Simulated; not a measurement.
**LaMnO3 (R-3c): magnetic orders compared**

Aim: at the geometry relaxed with parallel moments, start LaMnO3 (R-3c) in several magnetic orders and compare their energies.

Method: DFT PBE, scalar-relativistic, plane waves, PAW.

**1. The structure to begin with**

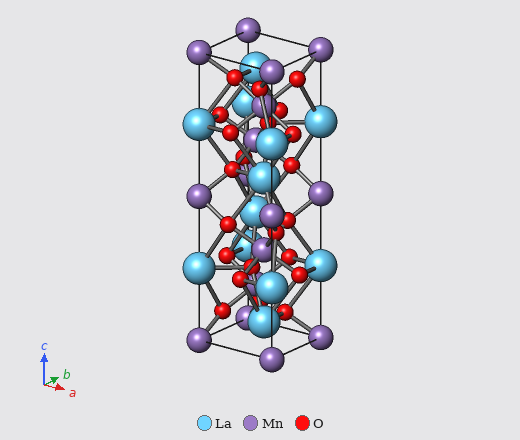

Start, viewed slightly off an axis; lanthanum blue, manganese light purple, oxygen red. Atoms on the faces are drawn again on the opposite ones. The cell drawn here is the conventional one.

As a file:

```
CELL_PARAMETERS angstrom
2.80255 1.61805 4.47820
-2.80255 1.61805 4.47820
0.00000 -3.23611 4.47820
ATOMIC_POSITIONS crystal
La 0.75000 0.75000 0.75000
La 0.25000 0.25000 0.25000
Mn 0.00000 0.00000 0.00000
Mn 0.50000 0.50000 0.50000
O 0.81741 0.68259 0.25000
O 0.25000 0.81741 0.68259
O 0.68259 0.25000 0.81741
O 0.18259 0.31741 0.75000
O 0.75000 0.18259 0.31741
O 0.31741 0.75000 0.18259
```

This cell comes from an earlier session at PBE: 12.184 Å³/atom at 0.01 GPa, on a 6×6×6 mesh.

**2. Antiferromagnetic, in the cell as typed**

The input, input.yaml:

```yaml
crystal:
  lattice:
    - [2.8025525219, 1.618054453, 4.4782042609]
    - [-2.8025525219, 1.618054453, 4.4782042609]
    - [0.0, -3.2361089059, 4.4782042609]
  atoms:
    - { symbol: La, position: [0.75, 0.75, 0.75] }
    - { symbol: La, position: [0.25, 0.25, 0.25] }
    - { symbol: Mn, position: [0.0, 0.0, 0.0], spin: 4.0 }
    - { symbol: Mn, position: [0.5, 0.5, 0.5], spin: -4.0 }
    - { symbol: O, position: [0.8174058818, 0.6825941182, 0.25] }
    - { symbol: O, position: [0.25, 0.8174058818, 0.6825941182] }
    - { symbol: O, position: [0.6825941182, 0.25, 0.8174058818] }
    - { symbol: O, position: [0.1825941182, 0.3174058818, 0.75] }
    - { symbol: O, position: [0.75, 0.1825941182, 0.3174058818] }
    - { symbol: O, position: [0.3174058818, 0.75, 0.1825941182] }
basis:
  ecutwfc: 420
  ecutrho_ratio: 4
kpoints:
  mp_grid: { grid: [6, 6, 6] }
hamiltonian:
  xc: pbe
scf:
  occupations: { method: gaussian, width: 0.05 }
  lower_state_search: "off"
output:
  forces: true
  stress: true
  eigenvalues: true
  populations: true
magnetization:
  spin_polarized: true
```

The run is started by

```console
dft run input.yaml --threads 2 --pin off --max-ram 5120MiB --backend cpu --events-out ev --progress --plain --runs-dir out
```

Log:

```text
Warning: RAYON_NUM_THREADS=2 ignored (pool sized by the plan → 2); use --threads N
La: projections on atomic orbitals take those of the free atom [Kr 4d10] 4f0 5s2 5p6 5d1 6s2, of charge +0.00 (hamiltonian.pseudopotentials.projection_atoms); the dataset's partial waves leave at most 1.9e-5 of an orbital's norm unspanned inside its sphere
Engine: dft, aarch64-unknown-linux-gnu
Pseudopotentials: kind: paw
Pseudopotential: La, paw, valence charge 11, recommended cutoff 420 eV (normal), La.paw
Pseudopotential: Mn, paw, valence charge 15, recommended cutoff 420 eV (normal), Mn.paw
Pseudopotential: O, paw, valence charge 6, recommended cutoff 420 eV (normal), O.paw
Functional definition: PBE
  parameter kappa = 0.804
  parameter beta = 0.06672455060314922
  exchange = pbe_x(kappa = kappa, mu = beta*pi^2/3)
  correlation = pbe_c(beta = beta)
Crystal: 10 atoms, lattice volume = 121.843 Å³
Basis set: ecut = 420 eV, 2391 PW (Γ), exchange–correlation on 80×80×80 points (8 copies of the dense FFT grid, shifted against one another)
Bands: 58, of which v1, the nominal top of the filled ones, is band 44 counted from 1 (43 counted from 0)
Symmetry: 6 space group operations
Space group: R-3 (ITA 148), of the structure as read, at distance tolerance 5.0e-5 Å
Magnetic group: BNS 167.107 (UNI 1337), of the structure as read, at distance tolerance 5.0e-5 Å
k-points: 40 of 216
Non-local potential: La, projectors of the file, l = 0: 3, l = 1: 2, l = 2: 2, l = 3: 3
Non-local potential: Mn, projectors of the file, l = 0: 3, l = 1: 2, l = 2: 3, l = 3: 1
Non-local potential: O, projectors of the file, l = 0: 2, l = 1: 2, l = 2: 1
PAW form: soft (Blöchl's): semilocal exchange-correlation on the pseudo side does not see the compensation charge
PAW one-centre angular grid: La, 590 points (default); XC on 64 Gauss nodes
PAW one-centre angular grid: Mn, 590 points (default); XC on 64 Gauss nodes
PAW one-centre angular grid: O, 110 points (default); XC on 64 Gauss nodes
Initial density: superposition of atomic densities (chi_scale 0.1, normalization cell, long waves kept (reshape's long-wave potential 0.00 eV rms))
Starting moments: Σ|m| = 8 μB on 2 of 10 sites
Starting magnetic order: altermagnet, g-wave, bulk spin-momentum locking; spin-degenerate planes through Γ normal to [0 1 -1], [1 -1 0], [1 0 -1] of the run's lattice
Initial wavefunctions: pseudopotential atomic-orbital guess
Functional: x = pbe(κ = 0.804, μ = 0.2195149727645171), c = pbe(β = 0.06672455060314922)
SCF iter   1: F=—  HF=-23715.631573 eV  |F-HF|=—  |Δ(HF+E_count)|=         —  Δρ=7.43e-2 (↑7.43e-2 ↓7.43e-2)  dr2=2.26e1  dr2_m=4.31e-1  M=0.000 μB ∫|m|=6.584 μB  β_m=0.30  ethr=3.10e-3  ⟨swp⟩=4.0  Hψ=14724  notcnv=0
preconditioner: auto → Kerker (q_TF=auto, 2.584 Å⁻¹)  [metal: Δε(μ)=0.010 eV  Ē_g=9.762 eV  σ=0.050 eV  W_gap=0.12  n_scr=26 (ndim 8)  ℏωp=27.7 eV  f_vac=0.000  D(μ)=4.34/eV (n_scr^D=26)]
spin=Collinear: Kerker preconditioning applied to the charge; magnetization (m = ρ↑ − ρ↓) channel mixes plain (no charge-response kernel on spin).
SCF iter   2: F=—  HF=-23712.946497 eV  |F-HF|=—  |Δ(HF+E_count)|=    2.69e0  Δρ=2.07e-2 (↑2.07e-2 ↓2.07e-2)  dr2=9.76e-1  dr2_m=1.87e-1  M=0.000 μB ∫|m|=7.093 μB  β_m=0.30  ethr=3.10e-3  ⟨swp⟩=4.5  Hψ=10051  notcnv=0  defer=666
Mixer restart at iter 2: flushing history
spin-set hold released at iteration 2 (the charge has settled, or the pull on large starting moments outlasts its swing): the magnetisation degrees of freedom join the quasi-Newton model from the next iteration; the mixer history was flushed
SCF iter   3: F=—  HF=-23713.070202 eV  |F-HF|=—  |Δ(HF+E_count)|=   1.24e-1  Δρ=1.54e-2 (↑1.54e-2 ↓1.54e-2)  dr2=5.50e-1  dr2_m=1.09e-1  M=-0.000 μB ∫|m|=7.040 μB  β_m=0.61  ethr=1.11e-3  ⟨swp⟩=2.5  Hψ=5842  notcnv=0  defer=592
SCF iter   4: F=—  HF=-23713.312856 eV  |F-HF|=—  |Δ(HF+E_count)|=   2.43e-1  Δρ=8.97e-3 (↑8.88e-3 ↓8.97e-3)  dr2=2.55e-1  dr2_m=1.93e-2  M=0.002 μB ∫|m|=6.928 μB  β_m=0.56  ethr=6.25e-4  ⟨swp⟩=3.4  Hψ=8506  notcnv=0  defer=592
SCF iter   5: F=—  HF=-23713.307651 eV  |F-HF|=—  |Δ(HF+E_count)|=   5.21e-3  Δρ=2.50e-3 (↑2.50e-3 ↓2.25e-3)  dr2=9.11e-3  dr2_m=3.21e-3  M=-0.005 μB ∫|m|=6.852 μB  β_m=0.78  ethr=2.90e-4  ⟨swp⟩=3.4  Hψ=8397  notcnv=0  defer=650
SCF iter   6: F=—  HF=-23713.316163 eV  |F-HF|=—  |Δ(HF+E_count)|=   8.51e-3  Δρ=2.48e-3 (↑2.48e-3 ↓1.93e-3)  dr2=1.77e-2  dr2_m=1.57e-3  M=0.049 μB ∫|m|=6.821 μB  β_m=0.78  ethr=1.04e-5  ⟨swp⟩=3.1  Hψ=8120  notcnv=0  defer=650
SCF iter   7: F=—  HF=-23713.318202 eV  |F-HF|=—  |Δ(HF+E_count)|=   2.04e-3  Δρ=4.27e-3 (↑3.89e-3 ↓4.27e-3)  dr2=6.10e-2  dr2_m=6.19e-3  M=-0.099 μB ∫|m|=6.819 μB  β_m=0.52  ethr=1.04e-5  ⟨swp⟩=2.7  Hψ=7774  notcnv=0  defer=650  recentre
SCF iter   8: F=—  HF=-23713.315409 eV  |F-HF|=—  |Δ(HF+E_count)|=   2.79e-3  Δρ=7.12e-4 (↑7.12e-4 ↓5.67e-4)  dr2=1.56e-3  dr2_m=1.15e-4  M=0.012 μB ∫|m|=6.816 μB  β_m=0.76  ethr=1.04e-5  ⟨swp⟩=2.6  Hψ=5987  notcnv=0  defer=651
SCF iter   9: F=—  HF=-23713.315559 eV  |F-HF|=—  |Δ(HF+E_count)|=   1.49e-4  Δρ=1.05e-4 (↑1.05e-4 ↓8.52e-5)  dr2=5.47e-5  dr2_m=1.10e-6  M=0.001 μB ∫|m|=6.814 μB  β_m=0.82  ethr=1.77e-6  ⟨swp⟩=2.3  Hψ=4898  notcnv=0  defer=652
SCF iter  10: F=—  HF=-23713.315573 eV  |F-HF|=—  |Δ(HF+E_count)|=   1.44e-5  Δρ=4.33e-5 (↑4.21e-5 ↓4.33e-5)  dr2=6.51e-6  dr2_m=1.21e-7  M=-0.000 μB ∫|m|=6.814 μB  β_m=0.91  ethr=6.22e-8  ⟨swp⟩=2.0  Hψ=6389  notcnv=0  defer=651
SCF iter  11: F=—  HF=-23713.315575 eV  |F-HF|=—  |Δ(HF+E_count)|=   1.60e-6  Δρ=1.44e-5 (↑1.44e-5 ↓9.07e-6)  dr2=7.89e-7  dr2_m=3.74e-8  M=0.000 μB ∫|m|=6.814 μB  β_m=0.96  ethr=7.40e-9  ⟨swp⟩=2.0  Hψ=6550  notcnv=0  defer=651
SCF iter  12: F=-23713.315575 eV  HF=-23713.315575 eV  |F-HF|=4.16e-8  |Δ(HF+E_count)|=   3.99e-8  Δρ=5.24e-6 (↑5.24e-6 ↓2.04e-6)  dr2=6.62e-8  dr2_m=5.28e-9  M=0.000 μB ∫|m|=6.814 μB  ethr=1.14e-10  ⟨swp⟩=12.5  Hψ=25746  notcnv=0
SCF 1 converged in 12 iterations: F = -23713.315575 eV  dr2 = 6.62e-8
SCF converged after 12 iterations
Magnetization: 0.0000 μB (44.0000 up, 44.0000 down)
Absolute magnetization: 6.8234 μB (∫|ρ↑−ρ↓|, with the PAW one-centre terms)
Spin contamination: 3.3963 ħ² per cell (⟨S²⟩ above its minimum at these occupations)
Per-site moments (μB) at R_I (Å): [(2.0671971727090403e-7, 1.0002033829685864), (2.0671971729949359e-7, 1.0002033829685864), (2.895390993565451, 0.8264672491094535), (-2.8953678481714054, 0.8264672491094535), (3.1144528906394595e-6, 0.8264672491094535), (3.114452890706402e-6, 0.8264672491094535), (3.11445289049578e-6, 0.8264672491094535), (3.1144528906894865e-6, 0.8264672491094535), (3.1144528905688004e-6, 0.8264672491094535), (3.1144528905115545e-6, 0.8264672491094535)]
Free energy (F): -23713.315575 eV
Harris-Foulkes:  -23713.315575 eV  (|F-HF|=4.16e-8)
Internal energy: -23713.310049 eV  (E = F + TS)
E sigma→0 (E₀):  -23713.312812 eV
Entropy (-TS):   -0.005525 eV (-0.553 meV/atom)
Fermi energy:    13.751119 eV
--- Per-component energies (eV) ---
  E_band       = -439.729490
  E_kinetic    = 2033.914084
  E_local      = -6947.695607  (includes V_loc(G=0)·N_el)
  E_nonlocal   = 969.852361
  E_hartree    = 2796.774297
  E_xc         = -949.094141
  E_vxc        = -1151.588225  (∫ρ·V_xc dr)
  E_paw        = -14382.120277  (= ΣΔE_a)
  E_vpaw       = -937.758067  (= ΣTr[D̂ρ^β])
  E_aug_tail   = 0.014497  (compensation charges beyond the density's cutoff)
  E_ewald      = -7234.955264
  E_smearing   = -0.005525  (= −TS)
  E_closure    = -0.000000  (closes the sum)
  Σ components = -23713.315575   (vs F -23713.315575, Δ=0.00e0)
--- Forces (eV/Å), atoms counted from 1 ---
  atom   1  La     0.00000000     0.00000000     0.00000687
  atom   2  La    -0.00000000    -0.00000000    -0.00000687
  atom   3  Mn     0.00000000     0.00000000     0.00000000
  atom   4  Mn     0.00000000     0.00000000     0.00000000
  atom   5  O      0.02829070    -0.00007048    -0.00004958
  atom   6  O     -0.01408432     0.02453570    -0.00004958
  atom   7  O     -0.01420638    -0.02446523    -0.00004958
  atom   8  O     -0.02829070     0.00007048     0.00004958
  atom   9  O      0.01408432    -0.02453570     0.00004958
  atom  10  O      0.01420638     0.02446523     0.00004958
  max |Σ_I F_I| component: 4.63e-18 eV/Å
--- Stress (GPa, compression-positive) ---
       -2.214696       0.000007      -0.000000
       -0.000007      -2.214696       0.000000
       -0.000000       0.000000      -1.701022
  P = ⅓ Tr σ = -2.0435 GPa (-20.435 kbar)
--- Band table (eV; the first three rows and the last of 80) ---
[... 4 lines left out ...]
--- Löwdin populations: 10 sites ---
  site symbol       q [e]    m [muB]
     0     La     10.0967     0.0000
     1     La     10.0967     0.0000
     2     Mn     13.7000     3.2341
     3     Mn     13.6999    -3.2341
     4      O      6.6866     0.0000
     5      O      6.6866     0.0000
     6      O      6.6866     0.0000
     7      O      6.6866     0.0000
     8      O      6.6866     0.0000
     9      O      6.6866     0.0000
  spilling = 0.003262 (of n_electrons = 88.000000)
```

Wall time 34 s (2 threads of Arm Neoverse V1, shared host); peak memory 0.72 GiB.

In short: volume 12.184 Å³/atom, pressure -2.04 GPa, a metal on this mesh, moments in the atoms' spheres Mn 2.90, -2.90 μB.

In this order, neighbours among magnetic atoms: 0 of 6 parallel, 12 of 12 parallel (shell by shell, nearest first).

**3. No spin polarisation**

Changes to input.yaml since step 2:

```diff
@@ -8,4 +8,4 @@
     - { symbol: La, position: [0.25, 0.25, 0.25] }
-    - { symbol: Mn, position: [0.0, 0.0, 0.0], spin: 4.0 }
-    - { symbol: Mn, position: [0.5, 0.5, 0.5], spin: -4.0 }
+    - { symbol: Mn, position: [0.0, 0.0, 0.0] }
+    - { symbol: Mn, position: [0.5, 0.5, 0.5] }
     - { symbol: O, position: [0.8174058818, 0.6825941182, 0.25] }
@@ -25,3 +25,2 @@
   occupations: { method: gaussian, width: 0.05 }
-  lower_state_search: "off"
 output:
@@ -30,4 +29 @@
   eigenvalues: true
-  populations: true
-magnetization:
-  spin_polarized: true
```

The run is started by

```console
dft run input.yaml --threads 2 --pin off --max-ram 5120MiB --backend cpu --events-out ev --progress --plain --runs-dir out
```

Log, shortened:

```text
Warning: RAYON_NUM_THREADS=2 ignored (pool sized by the plan → 2); use --threads N
[...]
[... 5 set-up lines as earlier in the session ...]
[...]
Crystal: 10 atoms, lattice volume = 121.843 Å³
Basis set: ecut = 420 eV, 2391 PW (Γ), exchange–correlation on 80×80×80 points (8 copies of the dense FFT grid, shifted against one another)
Bands: 54, of which v1, the nominal top of the filled ones, is band 44 counted from 1 (43 counted from 0)
Symmetry: 12 space group operations
Space group: R-3c (ITA 167), of the structure as read, at distance tolerance 5.0e-5 Å
k-points: 32 of 216
[...]
SCF converged after 8 iterations
Free energy (F): -23711.307801 eV
[...]
E sigma→0 (E₀):  -23711.298162 eV
Entropy (-TS):   -0.019278 eV (-1.928 meV/atom)
Fermi energy:    13.207923 eV
[...]
--- Forces (eV/Å), atoms counted from 1 ---
  atom   1  La    -0.00000000    -0.00000000     0.00000000
  atom   2  La    -0.00000000     0.00000000    -0.00000000
  atom   3  Mn     0.00000000     0.00000000     0.00000000
  atom   4  Mn     0.00000000     0.00000000     0.00000000
  atom   5  O     -0.10913795    -0.00000000     0.00000000
  atom   6  O      0.05456897    -0.09451624     0.00000000
  atom   7  O      0.05456897     0.09451624    -0.00000000
  atom   8  O      0.10913795     0.00000000    -0.00000000
[...]
--- Stress (GPa, compression-positive) ---
      -11.185924       0.000000      -0.000000
        0.000000     -11.185924       0.000000
       -0.000000       0.000000     -11.140592
  P = ⅓ Tr σ = -11.1708 GPa (-111.708 kbar)
--- Band table (eV; the first three rows and the last of 32) ---
[...]
```

It took 8.6 s on 2 threads of Arm Neoverse V1, shared host; peak memory 0.53 GiB.

Result: volume 12.184 Å³/atom, pressure -11.17 GPa, a metal on this mesh.

**4. Comparison**

```tsv
order	above the lowest (meV/atom)	largest moment (μB)	pressure (GPa)	gap on the mesh (eV)	order kept
ferromagnetic	0.0	3.28	0.0	0.00	yes
antiferromagnetic, in the cell as typed	49.0	2.90	-2.0	0.00	yes
no spin polarisation	250.5	0.00	-11.2	0.00	yes
```

The first row is the run of the earlier session that started with parallel moments (-2371.3803 eV/atom).

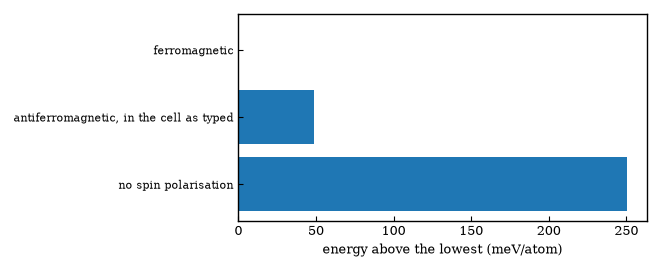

Energy of each order.

**5. Outcome**

| quantity | value |
| --- | --- |
| orders tried | 3 |
| lowest | ferromagnetic |
| largest moment there | 3.28 μB |
| next above it | antiferromagnetic, in the cell as typed, 49.0 meV/atom |

Of the orders that kept their pattern, the lowest is: ferromagnetic. The next lies 49.0 meV/atom higher. Under stress at this geometry, and so lower once relaxed: antiferromagnetic, in the cell as typed (-2.0 GPa); no spin polarisation (-11.2 GPa). Only these orders were tried, at zero temperature; the one found in experiment may not be among them.
